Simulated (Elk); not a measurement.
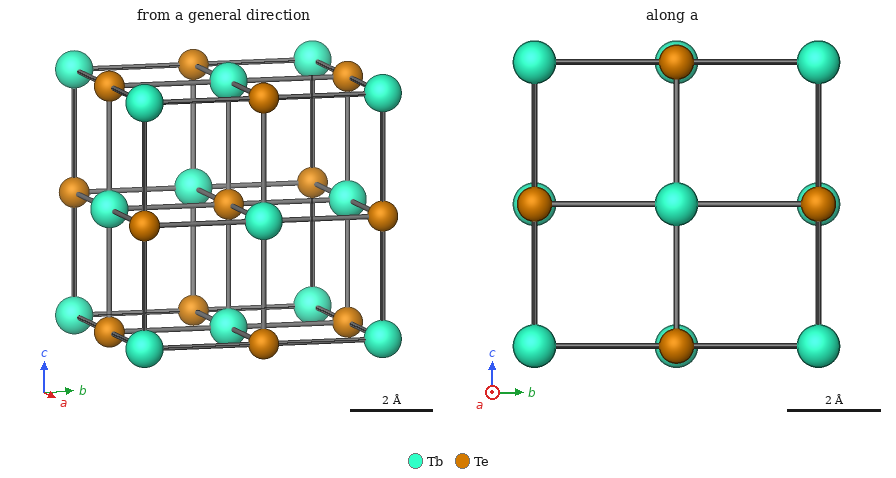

An orthographic ball-and-stick view of the structure, from a general direction and along the a axis. The parallelepiped is the conventional unit cell.

Sticks mark Tb–Te up to 3.85 Å (cut-off distances).

### Count the atoms and give the formula.

TbTe. The cell holds 4 Tb, 4 Te, counting shared atoms by their share.

### What kind of lattice is this?

Face-centred cubic.

### Which space group does it belong to?

Fm-3m (No. 225), with Tb on 4a and Te on 4b.

### Describe the environment of the Te atoms.

Each Te has six Tb in an octahedral arrangement at about 3.1 Å.

Its origin is a structure as deposited in the Crystallography Open Database. Earlier steps of the study may have refined or changed the cell and positions. It was set up as input for a calculation with Elk.

Run time: the Elk run behind this (2 atoms in its input) was stopped at its time limit after 34 min of wall time on one thread (processor not recorded).
